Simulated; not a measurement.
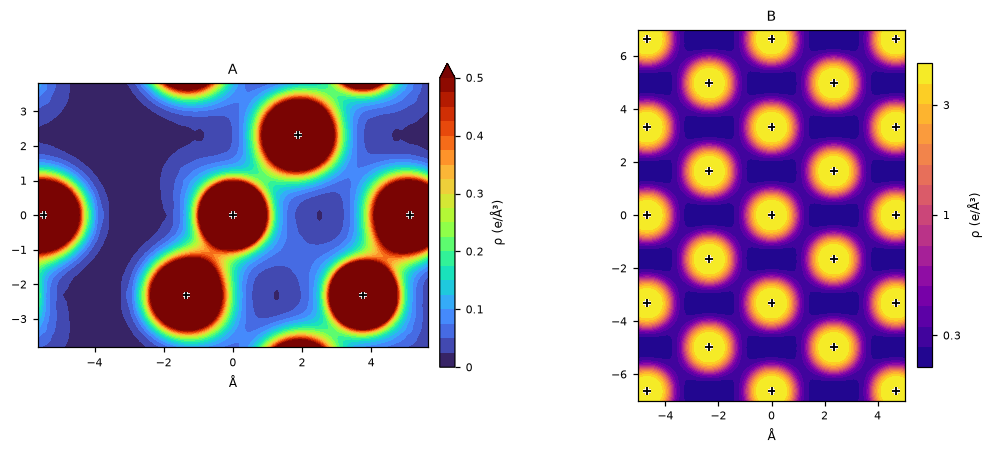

The valence electron density of 2 systems, each on a plane through atoms (crosses mark nuclei in the plane).

All numbers below come from an electronic-structure code, DFT PBE, scalar-relativistic, plane waves, PAW.

System 1: Ta, the (011̄) plane of the calculation cell. Space group Im-3m; a cell that goes back to a database of computed crystals (as listed there, or changed since), not necessarily the ambient phase.

System 2: In2Se3, the (110) plane of the standardised cell. Space group C2/m; a cell that goes back to a database of computed crystals (as listed there, or changed since), not necessarily the ambient phase.

```
CELL_PARAMETERS angstrom
4.01135 0.00104 -0.00230
-2.00640 3.47323 -0.00221
0.01090 0.01896 10.58576
ATOMIC_POSITIONS crystal
In 0.66896 0.33448 0.82195
In 0.33448 0.66671 0.17805
Se 0.00172 0.00060 0.00000
Se 0.66753 0.33308 0.30494
Se 0.33592 0.66812 0.69506
```

### Which map belongs to which system?

Panel A is system 2, In2Se3: the plane holds In and Se. In–Se (2.68 Å): ρ is about 0.39 e/Å³ halfway. Panel B is system 1, Ta: the plane holds Ta. Ta–Ta (2.87 Å): ρ is about 0.3 e/Å³ halfway.

Wall time of the runs: PBE single point (32 atoms), 23 s on 4 threads of AMD EPYC 7B13 (Zen 3); PBE cell relaxation (5 atoms), 12 min on one thread of Intel Xeon Platinum 8259CL (Skylake/Cascade Lake). Each time covers all that its run computed. The hosts were shared, and the program was a development build.
